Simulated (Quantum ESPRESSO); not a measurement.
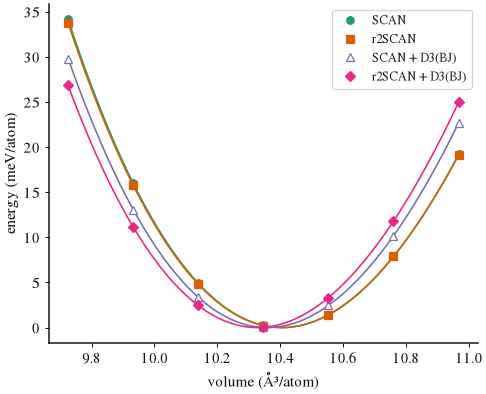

The figure shows the energy against volume, with one curve for each functional, for SiC (space group F-43m).

Computed with Quantum ESPRESSO 7.5: plane-wave DFT, no spin polarisation; energies at scaled volumes of the given cell, shape and fractions fixed, counted from the fit's minimum, third-order Birch-Murnaghan fit. All runs: no spin polarisation.

```tsv
setting	value
k mesh	8×8×8
occupations	Fermi–Dirac
smearing width	0.05 eV
potentials	SG15 PBE 1.2
wave cutoff	1197 eV
density cutoff	4789 eV
```

Give the values behind the plot as a table.

SCAN:
```
volume (Å³/atom)  energy (meV/atom)
            9.73              34.14
            9.93              15.99
           10.14               4.90
           10.35               0.23
           10.55               1.41
           10.76               7.89
           10.97              19.19
```

r2SCAN:
```
volume (Å³/atom)  energy (meV/atom)
            9.73              33.77
            9.93              15.77
           10.14               4.81
           10.35               0.22
           10.55               1.43
           10.76               7.88
           10.97              19.11
```

SCAN + D3(BJ):
```
volume (Å³/atom)  energy (meV/atom)
            9.73              29.81
            9.93              13.08
           10.14               3.35
           10.35               0.01
           10.55               2.46
           10.76              10.19
           10.97              22.70
```

r2SCAN + D3(BJ):
```
volume (Å³/atom)  energy (meV/atom)
            9.73              26.85
            9.93              11.17
           10.14               2.45
           10.35               0.02
           10.55               3.31
           10.76              11.79
           10.97              24.96
```

Caveats: potentials made for another functional.

Cost: 32 timed runs behind this (inputs of 2 atoms) took 1.8 to 25 min of wall time each (median 2.3 min), on 2 MPI ranks of various Arm Neoverse processors. For example: r2SCAN+D3(BJ) single point (7 runs), 1.8 to 2 min each; SCAN single point (7 runs), 2 to 2.4 min each; SCAN+D3(BJ) single point (7 runs), 3.2 to 3.9 min each; r2SCAN+D3(BJ) equation of state, 13 min; r2SCAN equation of state, 16 min; SCAN+D3(BJ) equation of state, 25 min. Launch command: `OMP_NUM_THREADS=1 mpirun -n 2 pw.x -nk 2 -in pw.in > pw.out`. Each time covers all that its run computed. The hosts were shared, so the times are rough.
